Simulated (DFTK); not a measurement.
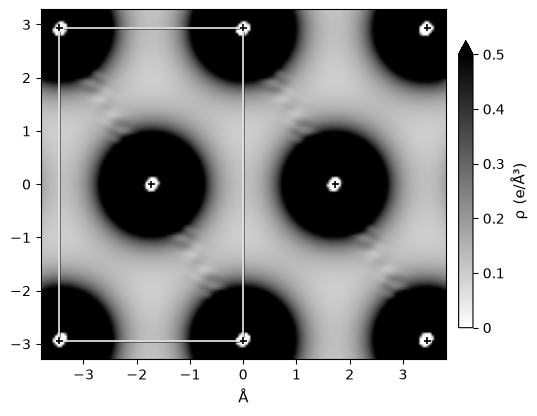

The valence pseudo-density on a plane through atoms (crosses mark nuclei in the plane).

These are results of Kohn-Sham DFT of a periodic cell, PBE, dojo.nc.sr.PBE.v0_4_1.standard.upf (DFTK), not measurements.

Candidates:
A. Ir, a = 3.83 Å, b = 3.83 Å, c = 3.83 Å, α = 90.00°, β = 90.00°, γ = 90.00°. Space group Fm-3m; computed pressure about 10 GPa in this cell.
B. Ru, a = 2.71 Å, b = 2.71 Å, c = 4.28 Å, α = 90.00°, β = 90.00°, γ = 120.00°. Space group P6₃/mmc; computed pressure about 5 GPa in this cell.
C. Sn, a = 3.45 Å, b = 3.55 Å, c = 4.68 Å, α = 90.00°, β = 90.00°, γ = 90.00°. Space group Immm; a cell that goes back to a database of computed crystals (as listed there, or changed since), not necessarily the ambient phase.

Question: Which system is this?

Answer: Candidate C: Sn on the (011̄) plane of the conventional cell, which holds Sn. Sn–Sn (3.41 Å): ρ is about 0.14 e/Å³ halfway. Sn–Sn (3.45 Å): ρ is about 0.12 e/Å³ halfway.

Cost: 3 timed runs behind this (PBE single point) took 99 s to 5 min of wall time each, on one thread of various AMD EPYC and Intel Xeon processors. Launch command: `julia --threads=1 run.jl`. The hosts were shared with other jobs, which can slow a run.
